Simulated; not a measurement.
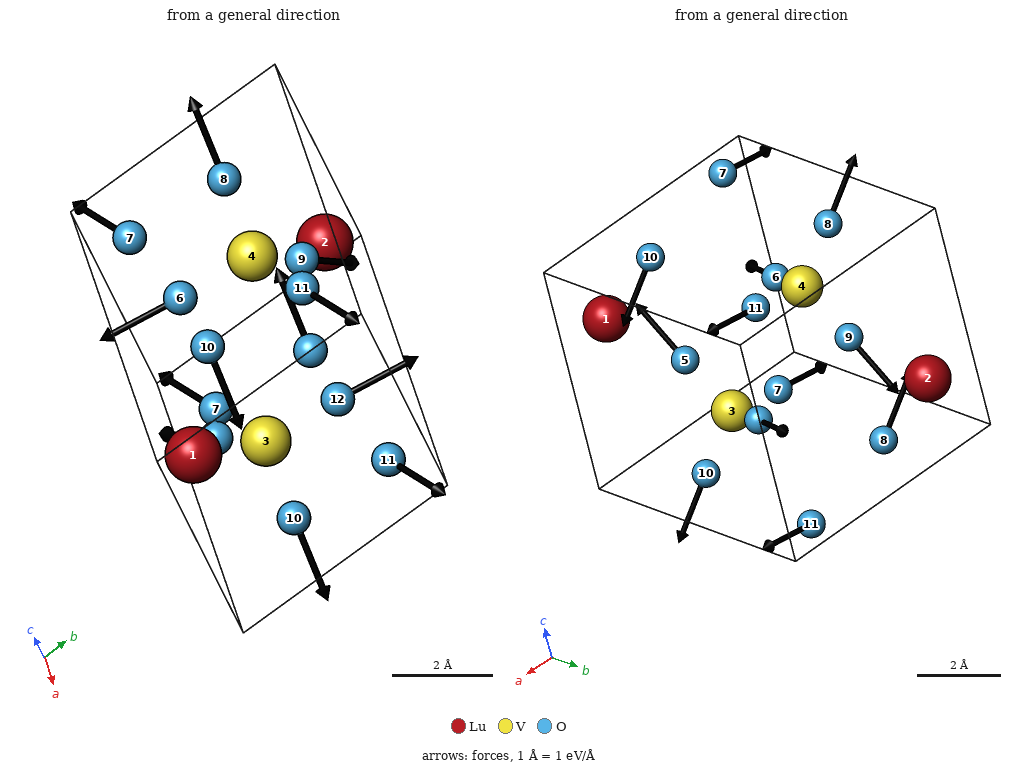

This spheres-only model is shown from two general directions. One simulation cell is framed, with atoms on its boundary repeated. The arrows are the computed forces on the atoms.

System: LuVO$_{4}$. Results below were computed with an electronic-structure code, DFT, PAW plane waves, PBE+U; the settings were 420 eV cutoff, the zone sampled with 4×4×4 points, Fermi-Dirac smearing of 0.12 eV, U_eff = 5.51 eV on V d, collinear spins.

Is the structure at a minimum of the energy?

No. The atoms still feel forces of up to about 1.5 eV/Å, far above a usual threshold of 0.01 to 0.03 eV/Å.

About the cell: it is a measured structure from the Crystallography Open Database, scaled to 98.9 % of the listed volume, and it is unrelaxed. It was run through an electronic-structure code as a DFT input.

Timing: the run behind this (12 atoms in its input) took 1.9 min of wall time on 2 threads (processor not recorded). The program was a development build.
